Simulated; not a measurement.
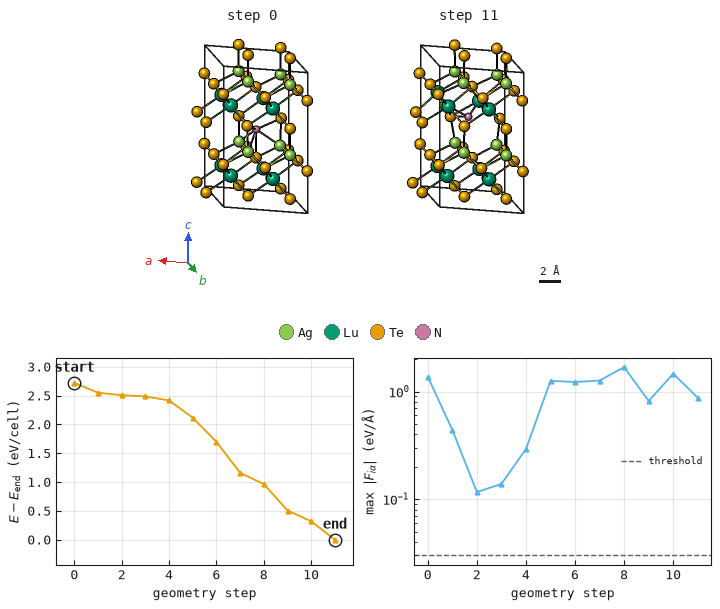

First and last geometry of a relaxation of a defect cell of composition Lu₈Ag₈Te₁₆N, with the history of the run. A ball-and-stick model of the cell of the calculation (origin shifted), seen from a free direction.

Atoms near the defect were shaken at random by about 0.05 Å in each direction, so part of the fall in energy undoes that.

The calculation used DFT PBEsol, scalar-relativistic, plane waves, PAW. Settings: plane-wave cutoff 420 eV; k-point mesh 2 × 2 × 2; occupations gaussian; smearing width 0.02 eV; collinear spin; atoms relaxed in a fixed cell; force threshold 0.03 eV/Å; at most 40 steps.

Q: What do the curves and the structures tell?

A: The run was cut off at its time limit before the relaxation converged, so the last structure is only a point on the way. The atom that moves furthest is the N atom (1.38 Å along [1 −2 2]). Largest moves by element: N 1.38 Å, Te 0.42 Å, Lu 0.30 Å, Ag 0.20 Å. The cell stays as it was. Some distances before and after: Lu–N 3.504 → 2.098 Å, Ag–N 3.194 → 4.498 Å, N–Te 2.850 → 4.066 Å, Ag–N 2.947 → 3.945 Å. New near contacts form, among them: Lu–N (3.50 → 2.10 Å). Among the angles between lasting bonds that change: Lu–Te–N 166.0° → 127.2°, Ag–Te–N 65.7° → 85.1°, Te–Lu–Te 93.2° → 74.5°. The energy falls by 2.722 eV per cell of the calculation in 11 geometry steps. Largest force component: 1.4 eV/Å at the start, 0.88 eV/Å at the end. The run took 40 min on 8 threads of Arm Neoverse V1, with other jobs on the host, peak memory 11 GiB.
